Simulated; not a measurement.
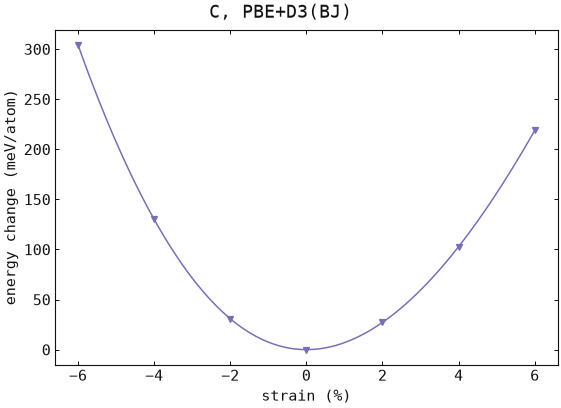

The picture above shows the energy change against strain for C, space group R-3m (No. 166).

Structure:
```
CELL_PARAMETERS angstrom
4.26940 0.00000 0.00000
0.00000 2.46492 0.00000
-1.41868 0.00000 3.37395
ATOMIC_POSITIONS crystal
C 0.83337 0.00000 0.00011
C 0.66663 0.50000 0.99989
C 0.33337 0.50000 0.00011
C 0.16663 0.00000 0.99989
```

Calculation: energy, stress and cell of a relaxed crystal along a series of strains, atoms and what the cell freedom names relaxed within the symmetry; stress is positive in compression; plane waves with PAW datasets, Γ-centred k mesh; energies extrapolated to zero smearing. Level: PBE with D3(BJ), no spin polarisation.

| setting | value |
| --- | --- |
| wave cutoff | 420 eV |
| k mesh | 8×12×8 |
| occupations | Gaussian |
| smearing width | 0.02 eV |
| strain kind | biaxial in the ab plane |
| cell freedom | length and tilt of c free |

From this curve and the settings, what does the calculation give for the volume change, c/a and stress xx at the same points?

The volume change rises from −12.71 % at strain −6 % to 13.66 % at 6 %. The c/a falls from 0.8949 at strain −6 % to 0.8246 at 6 %. The stress xx falls from 103 GPa at strain −6 % to −56 GPa at 6 %, and changes sign near 0 %.

| strain (%) | volume change (%) | c/a | stress xx (GPa) |
| --- | --- | --- | --- |
| −6 | −12.71 | 0.8949 | 103 |
| −4 | −8.63 | 0.8816 | 65 |
| −2 | −4.70 | 0.8668 | 29 |
| 0 | 0.00 | 0.8573 | 0 |
| 2 | 3.96 | 0.8430 | −23 |
| 4 | 8.73 | 0.8336 | −42 |
| 6 | 13.66 | 0.8246 | −56 |

Limits of the calculation: a crossing between the sampled k points may be missed; far from the equilibrium volume; given cell holds a small stress on this mesh.

Wall-clock times with 4 atoms in the input: PBE+D3(BJ) single point, 8.9 s; PBE+D3(BJ) cell relaxation (6 runs), 63 s to 1.9 min each. They ran on one thread of Intel Xeon Platinum 8259CL (Skylake/Cascade Lake). Launch command: `dft run input.yaml --threads 1 --pin off --max-ram 2560MiB --backend cpu --events-out ev --progress --plain --runs-dir out`. The times give a sense of scale, and aren't a controlled comparison. The hosts were shared with other jobs. The program was a development build.
